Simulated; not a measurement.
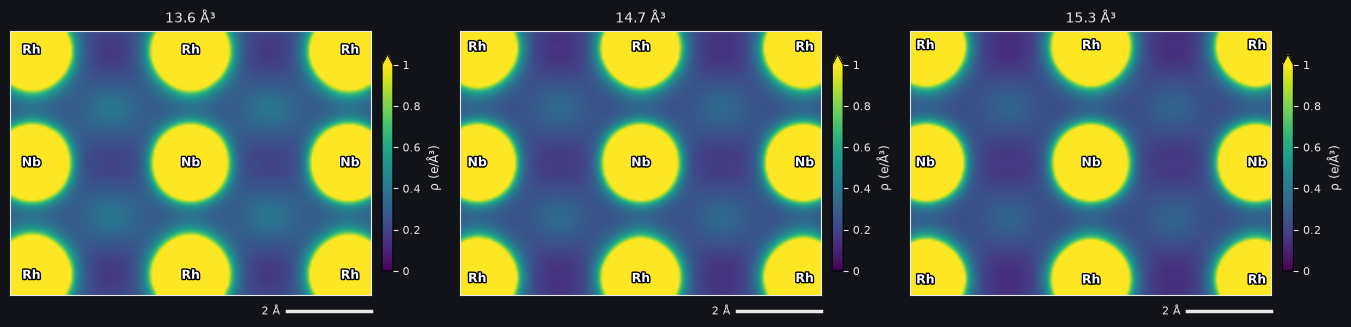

NbRh$_{3}$. The valence charge density (pseudo) of cells scaled evenly to different volumes (given per atom above each panel), on the (110) plane of each (indices in the axes of the cell below), at one length scale and on one colour scale.

All numbers below come from an electronic-structure code, Kohn-Sham DFT of a periodic cell, PBE, built-in PAW.

The largest cell:

```yaml
crystal:
  lattice:
    - [3.94080, 0.00000, 0.00000]
    - [0.00000, 3.94080, 0.00000]
    - [0.00000, 0.00000, 3.94080]
  atoms:
    - { symbol: Rh, position: [0.50000, 0.50000, 0.00000] }
    - { symbol: Rh, position: [0.50000, 0.00000, 0.50000] }
    - { symbol: Rh, position: [0.00000, 0.50000, 0.50000] }
    - { symbol: Nb, position: [0.00000, 0.00000, 0.00000] }
```

| volume (Å³/atom) | Nb–Rh contact in the plane (Å) | ρ at its midpoint (e/Å³) | pressure (GPa) | 
| --- | --- | --- | --- |
| 13.57 | 2.677 | 0.381 | 25.3 | 
| 14.43 | 2.733 | ? | ? | 
| 14.72 | 2.751 | 0.338 | 0.2 | 
| 15.30 | 2.787 | 0.319 | −8.7 | 

**Estimate the missing row, and compare with the calculation.**

Over the known rows ln ρ falls by 1.62 per Å of Nb–Rh distance (a least-squares line), which gives 0.348 e/Å³ at 2.733 Å; the calculation gives 0.348 e/Å³. For the pressure, a straight line in volume between the neighbouring rows gives 6.5 GPa; the calculation gives 5.4, lower because pressure rises ever faster on compression.

Run times: 4 timed runs behind this (PBE single point; inputs of 4 atoms) took 1.2 to 1.3 s of wall time each, on 2 threads of Intel Xeon at 2.6 GHz (Ice Lake). Launch command: `dft run input.yaml --threads 2 --pin off --max-ram 5120MiB --backend cpu --events-out ev --progress --plain --runs-dir out`. The hosts were shared, and the program was a development build.
